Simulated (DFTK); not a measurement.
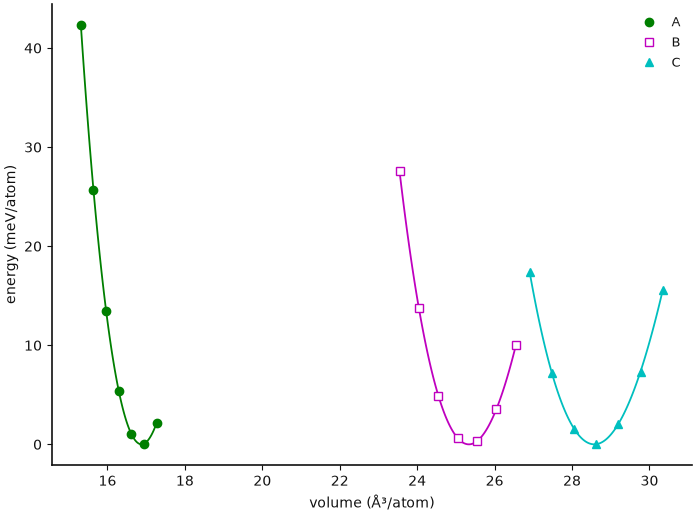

The picture above shows the energy against volume, with one curve for each compound, for BeSe, GaSb and HgS (all in space group F-43m (No. 216)). The labels are replaced by letters.

Computed with DFTK 0.8.2: plane-wave DFT, no spin polarisation; energies at scaled volumes of the given cell, shape and fractions fixed, counted from the fit's minimum, third-order Birch-Murnaghan fit. Level: PBEsol.

occupations Fermi–Dirac; smearing width 0.05 eV; potentials dojo.nc.sr.pbesol.v0_4_1.standard.

### Which letter stands for which compound?

A: BeSe; B: HgS; C: GaSb.

Limits of the calculation: spin-orbit coupling left out, heavy elements (HgS).

Timing: 3 timed runs behind this (PBEsol equation of state; inputs of 2 atoms) needed 20 to 22 min of wall time each, on one thread of various AMD EPYC and Intel Xeon processors. The hosts were shared with other jobs.
